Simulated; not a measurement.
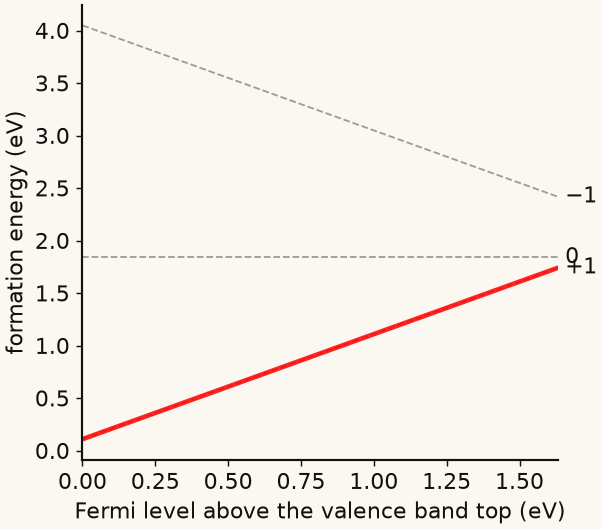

The plot gives the computed formation energy of each charge state against the Fermi level for substitution (removed Al, added Si) in AlP. The thick line follows the lowest charge state; the axis spans the host's computed gap.

Cell as given: a = 3.894 Å, b = 3.894 Å, c = 3.894 Å, α = 60.00°, β = 60.00°, γ = 60.00°; 2 atoms.

Computed with an electronic-structure code: charge states of a point defect in a periodic supercell, each relaxed, energies over the elements' standard states with the Fermi level at the host's valence band top, point-charge and potential alignment terms added, no band filling term, levels over that top; plane waves with PAW datasets; energies extrapolated to zero smearing. Level: PBE, allowed.

host atoms in supercell 32; wave cutoff 420 eV; k mesh 3×3×3; occupations Gaussian; smearing width 0.01 eV; k shift (0, 0, 0) (mesh steps); start displacement 0 Å; defect kind substitution; removed element Al; added element Si; defect place (0, 0, 0) (fraction of the host cell vector); host gap 1.632 eV; static dielectric xx yy zz (10.38, 10.38, 10.38).

Q: At which Fermi levels does the stable charge change?

A: Of the charges run, +1 is the lowest at every Fermi level in the gap, so no transition level between them lies inside it.

Q: Which charge is stable in p-type, intrinsic and n-type conditions?

A: Of the charges run, the lowest is +1 at the valence band top, +1 at mid-gap and +1 at the conduction band bottom, 1.63 eV higher.

Limits of the calculation: charged cell in a neutralising background; coarse k mesh; fractional moment from partly filled bands; narrow smearing for a metal; odd k mesh can miss points on the zone edge; potential alignment in doubt; small supercell; starting moments lost; symmetry that the supercell leaves at the site kept.

The computed values:

| charge | formation energy with the Fermi level at the valence band top (eV) |
| --- | --- |
| +1 | 0.11 |
| 0 | 1.84 |
| −1 | 4.05 |

Wall-clock times with 32 atoms in the input: PBE single point, 11 s; PBE relaxation (3 runs), 24 s to 1.8 min each. They ran on 4 threads of Arm Neoverse V1. Launch command: `dft run input.yaml --threads 4 --pin off --max-ram 8192MiB --backend cpu --events-out ev --progress --plain --runs-dir out`. The times give a sense of scale, and aren't a controlled comparison. The machines were shared, so the times are rough. The program was a development build.
